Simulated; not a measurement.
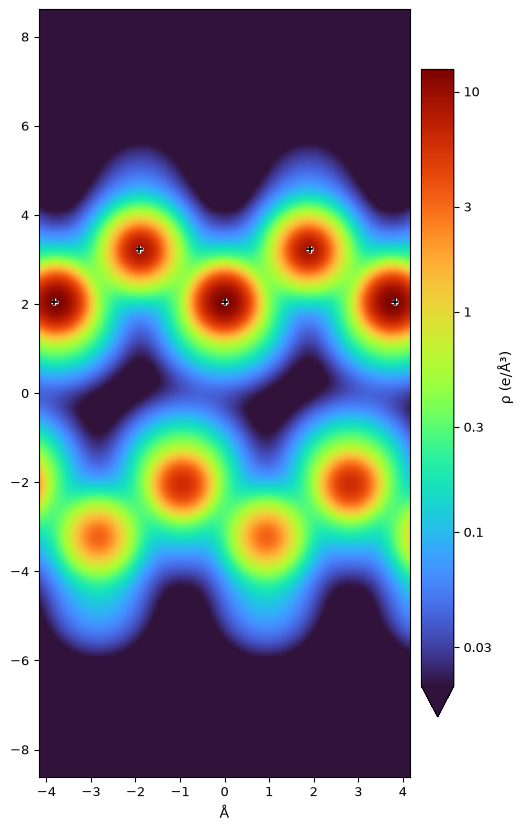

The valence charge density (pseudo) on a plane through atoms (crosses mark nuclei in the plane).

The calculation used DFT PBE+D3(BJ), scalar-relativistic, plane waves, PAW.

Candidates:
A. PtSe₂ (slab), a = 3.71 Å, b = 3.71 Å, c = 22.80 Å, α = 90.00°, β = 90.00°, γ = 120.00°. A point of a scan over the structure, not its minimum; PAW files of the earlier set (soft_1).
B. SnO (slab), a = 3.82 Å, b = 3.82 Å, c = 22.23 Å, α = 90.00°, β = 90.00°, γ = 90.00°. A point of a scan over the structure, not its minimum; PAW files of the earlier set (soft_1).
C. Te₂MoHC (slab), a = 3.50 Å, b = 3.50 Å, c = 20.23 Å, α = 90.00°, β = 90.00°, γ = 120.00°. A point of a scan over the structure, not its minimum; not relaxed (largest force 1.6 eV/Å); PAW files of the earlier set (soft_1); spin-polarised.

Which system is this?

Answer. Candidate B: SnO on the (100) plane of the calculation cell, a cut from vacuum to vacuum, which holds Sn and O. Sn–O (2.25 Å): ρ is about 0.44 e/Å³ halfway.

Wall-clock times: PBE+D3(BJ) single point (6 atoms), 6.9 s on 2 threads; PBE+D3(BJ) relaxation (2 runs, 5 to 8 atoms), 87 s to 2.4 min each on 1 to 2 threads. They ran on various Arm Neoverse and Intel Xeon processors. This isn't a like-for-like benchmark. The hosts were shared with other jobs. The program was a development build.
